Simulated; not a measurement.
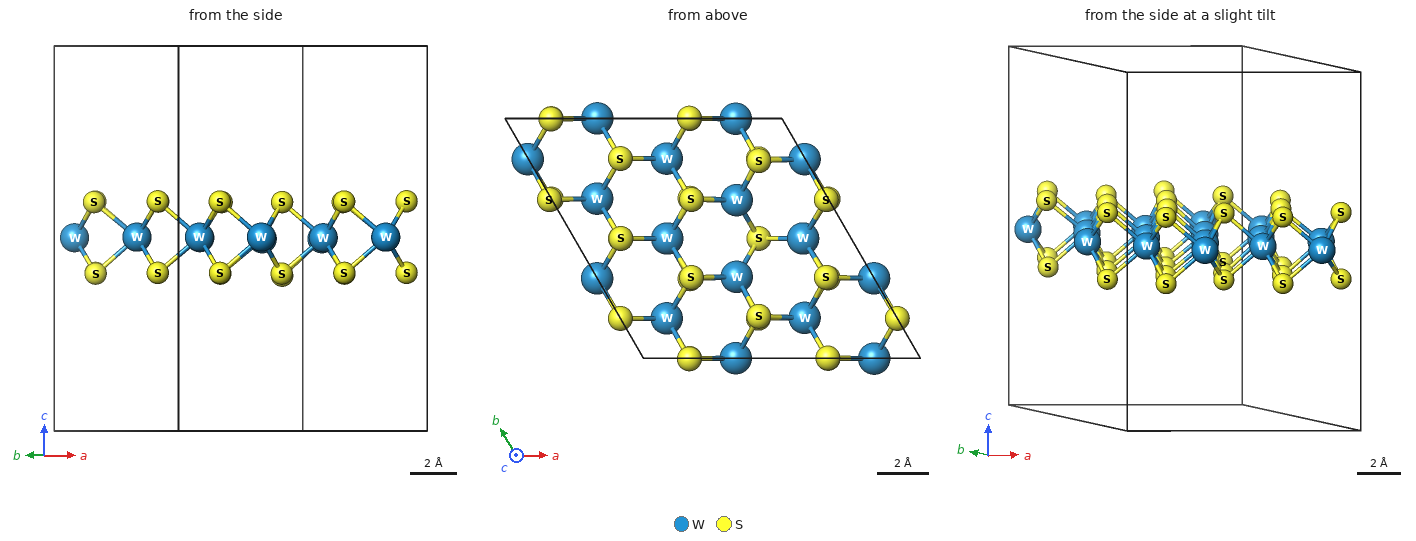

A ball-and-stick picture of a periodic sheet, seen from the side, from above and from the side at a slight tilt. The surface normal points up in side views; the box is the simulation cell.

The cell holds 12 W, 23 S.

Question: Name the terminations.

Answer: The top face ends in S, the bottom face in S.

Question: What is its extent along the surface normal?

Answer: About 3.3 Å from the lowest to the highest atom, with about 14 Å of vacuum to the next image.

Question: How are the atomic planes stacked?

Answer: Three planes: S / W / S.

Question: Describe the coordination and connectivity.

Answer: Each S has three W in a trigonal pyramidal arrangement at about 2.4 Å. W takes three kinds of site: three a cell with five S at about 2.4 Å; six a cell with six S in a trigonal prismatic arrangement at about 2.4 Å; three a cell with six S in a trigonal prismatic arrangement at about 2.4 Å. Some metal-metal contacts may not be counted. The contacts within bonding distance build W12S23 layers parallel to the surface.

Its origin is a structure listed in the Materials Project, repeated into a supercell with a point defect put in. The atoms were relaxed in a fixed cell with the program, DFT PBE+D3(BJ), scalar-relativistic, plane waves, PAW.

The PBE+D3(BJ) relaxation behind this (35 atoms in its input) took 2.6 min of wall time on 4 threads of Intel Xeon Platinum 8488C (Sapphire Rapids), with a peak memory of 6.6 GiB. The command was `dft run input.yaml --threads 4 --pin off --max-ram 10240MiB --backend cpu --events-out ev --progress --plain --runs-dir out`. The host was shared, and the program was a development build.
